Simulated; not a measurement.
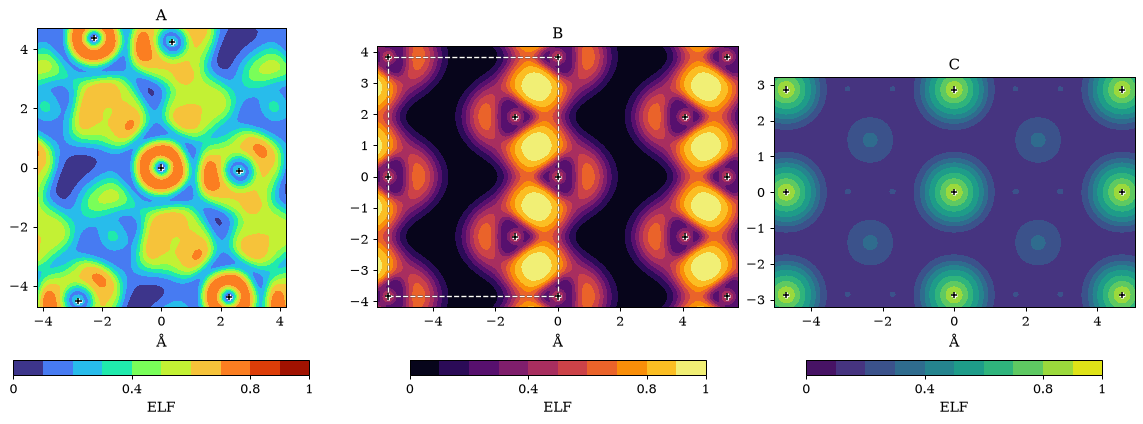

The ELF of 3 systems, each on a plane through atoms (crosses mark nuclei in the plane).

The calculation used DFT PBEsol, scalar-relativistic, plane waves, PAW.

System 1: Ag, the (101) plane of the calculation cell. Space group P2₁/m.

```yaml
crystal:
  lattice:
    - [-2.86706, 0.00000, 0.00000]
    - [0.00000, 0.00000, -4.69071]
    - [0.00000, -4.96590, 0.00000]
  atoms:
    - { symbol: Ag, position: [0.51233, 0.75000, 0.17379] }
    - { symbol: Ag, position: [0.01233, 0.75000, 0.67379] }
    - { symbol: Ag, position: [0.98767, 0.25000, 0.32621] }
    - { symbol: Ag, position: [0.48767, 0.25000, 0.82621] }
```

System 2: NbAs$_{2}$, the (110) plane of the conventional cell. Space group C2/m; computed pressure about 3 GPa in this cell.

System 3: Si, the (011) plane of the conventional cell. Space group Fd-3m.

```cif
data_structure
_symmetry_space_group_name_H-M 'P 1'
_symmetry_Int_Tables_number 1
_cell_length_a 5.4330
_cell_length_b 5.4330
_cell_length_c 5.4330
_cell_angle_alpha 90.000
_cell_angle_beta 90.000
_cell_angle_gamma 90.000
_cell_volume 160.37
loop_
_atom_site_label
_atom_site_type_symbol
_atom_site_fract_x
_atom_site_fract_y
_atom_site_fract_z
_atom_site_occupancy
Si1 Si 0.00000 0.00000 0.00000 1
Si2 Si 0.50000 0.50000 0.00000 1
Si3 Si 0.50000 0.00000 0.50000 1
Si4 Si 0.00000 0.50000 0.50000 1
Si5 Si 0.25000 0.25000 0.25000 1
Si6 Si 0.75000 0.75000 0.25000 1
Si7 Si 0.75000 0.25000 0.75000 1
Si8 Si 0.25000 0.75000 0.75000 1
```

Which map belongs to which system?

Answer. Panel A is system 2, NbAs$_{2}$: the plane holds Nb and As. Nb–As (2.64 Å): the ELF is about 0.50 at the midpoint. Panel B is system 3, Si: the plane holds Si. Si–Si (2.35 Å): the ELF peaks at about 0.95 between the atoms: a shared electron pair. Panel C is system 1, Ag: the plane holds Ag. Ag–Ag (2.87 Å): the ELF is about 0.15 at the midpoint: no localised pair shows between them.

Timing: 3 timed runs behind this (inputs of 2 to 6 atoms) took 5 s to 7.6 min of wall time each, on 1 to 2 threads of Arm Neoverse V1 or Intel Xeon Platinum 8259CL (Skylake/Cascade Lake). Of these: PBEsol cell relaxation (2 atoms), 5 s on one thread; PBEsol single point (4 atoms), 80 s on 2 threads. Launch command of the longest: `dft run input.yaml --threads 1 --pin off --max-ram 2560MiB --backend cpu --events-out ev --progress --plain --runs-dir out`. Each time covers all that its run computed. The hosts were shared with other jobs. The program was a development build.
